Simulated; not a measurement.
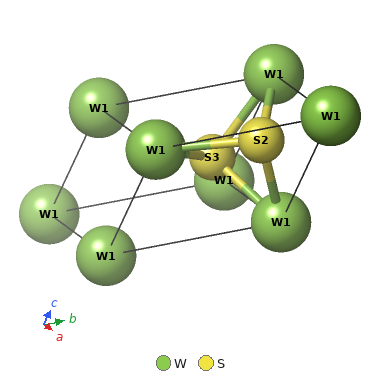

The system is WS₂ (R3m, No. 160; 3 atoms in the cell); the picture shows the reference structure. The energy is mapped over the lattice constants a and c of the conventional cell. The first coordinate is: lattice constant a (and b); the second: lattice constant c. Nothing is relaxed (fractional coordinates fixed). The scan uses a 7 × 7 grid. Points are written as (first, second). Energies are in meV/atom, from the lowest grid point. The band gap closes in part of the range. All numbers below come from DFT PBE+D3(BJ), scalar-relativistic, plane waves, PAW. Settings: cutoff 420 eV, k-mesh 12×12×12, gaussian smearing 0.05 eV, no spin polarisation.

Its coordinates:

```xyz
3
Lattice="1.5786 0.9114 6.0396 -1.5786 0.9114 6.0396 0.0000 -1.8228 6.0396" Properties=species:S:1:pos:R:3 pbc="T T T"
W     0.0000    0.0000   18.1068
S     0.0000    0.0000   13.6394
S     0.0000    0.0000   10.4939
```

Range: lattice constant a (and b) from 3.062 to 3.252 Å; lattice constant c from 15.51 to 20.73 Å.

What will the energy surface look like?

The lowest grid point is at (3.157 Å, 18.12 Å). It is the only kind of minimum in the scanned range. The highest grid point, (3.062 Å, 15.51 Å), lies 649 meV/atom above the lowest.

```tsv
lattice constant c ↓, lattice constant a (and b) →	3.062	3.094	3.126	3.157	3.189	3.220	3.252
20.73	251	257	270	290	317	349	387
19.86	118	117	124	138	159	187	221
18.99	43	33	31	37	51	72	99
18.12	40	18	4	0	4	16	34
17.25	127	89	61	43	34	34	41
16.38	324	265	219	183	158	142	135
15.51	649	565	496	438	392	357	332
```

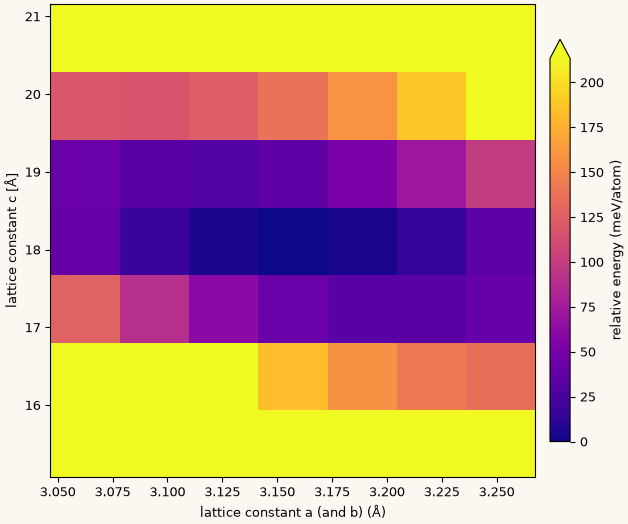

The picture shows one coloured cell a grid point, one colour for all values above the top of the scale.

Time for the 49 points that were run: 16 min on 1 thread of Arm Neoverse V1, on a shared host.

PAW datasets: the set soft_1.
